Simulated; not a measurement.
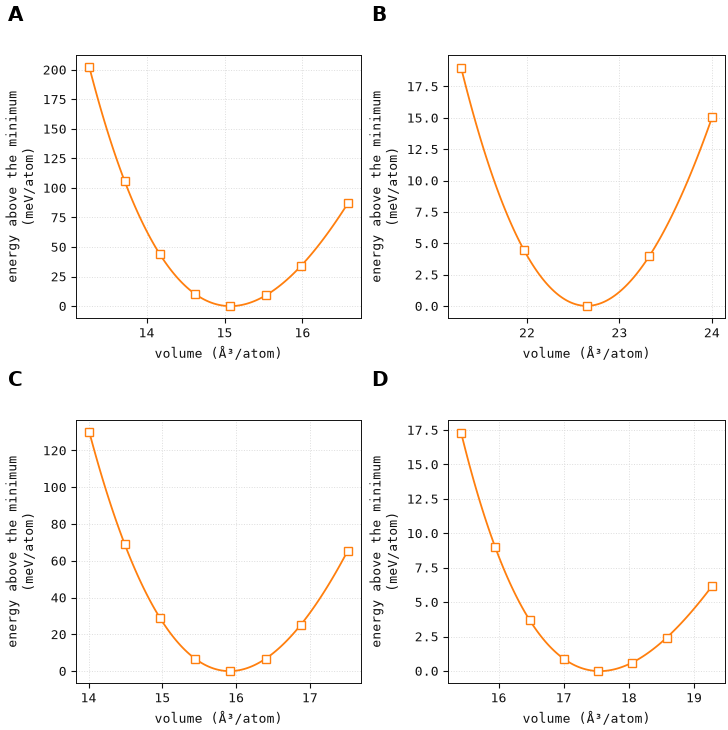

Each panel shows the energy above the minimum against volume for one of these solids: GePt₃, C2/m (No. 12); KClO₄, F-43m (No. 216); ZnCu₂SnSe₄, I-4 (No. 82); ZrV₂, Fd-3m (No. 227).

How it was computed, with an electronic-structure code: third-order Birch-Murnaghan fit to density functional energies at scaled volumes of the given relaxed cell, shape and atoms relaxed at each volume (as far as symmetry leaves them free); energies count from the fitted minimum; plane waves with PAW datasets, Γ-centred k mesh. Level: PBEsol, no spin polarisation.

Question: Which panel belongs to which solid?

Answer: A is GePt₃ (energy above the minimum from 0.0 meV/atom to 202.1 meV/atom, V0 15.08 Å³/atom, B0 227 GPa); B is ZnCu₂SnSe₄ (energy above the minimum from 0.0 meV/atom to 19.0 meV/atom, V0 22.64 Å³/atom, B0 66.3 GPa); C is ZrV₂ (energy above the minimum from 0.0 meV/atom to 129.9 meV/atom, V0 15.91 Å³/atom, B0 151 GPa); D is KClO₄ (energy above the minimum from 0.0 meV/atom to 17.3 meV/atom, V0 17.55 Å³/atom, B0 15.2 GPa).

For KClO₄, limits of the calculation: xc potential rough in thin density.

For ZnCu₂SnSe₄, limits of the calculation: the gap is small or closes, and spin-orbit coupling could change it.

Cost: 28 of the runs behind this (inputs of 6 to 8 atoms) needed 6.4 s to 17 min of wall time each (median 22 s), on 1 to 2 threads of various AMD EPYC, Arm Neoverse and Intel Xeon processors. The hosts were shared, and the program was a development build.
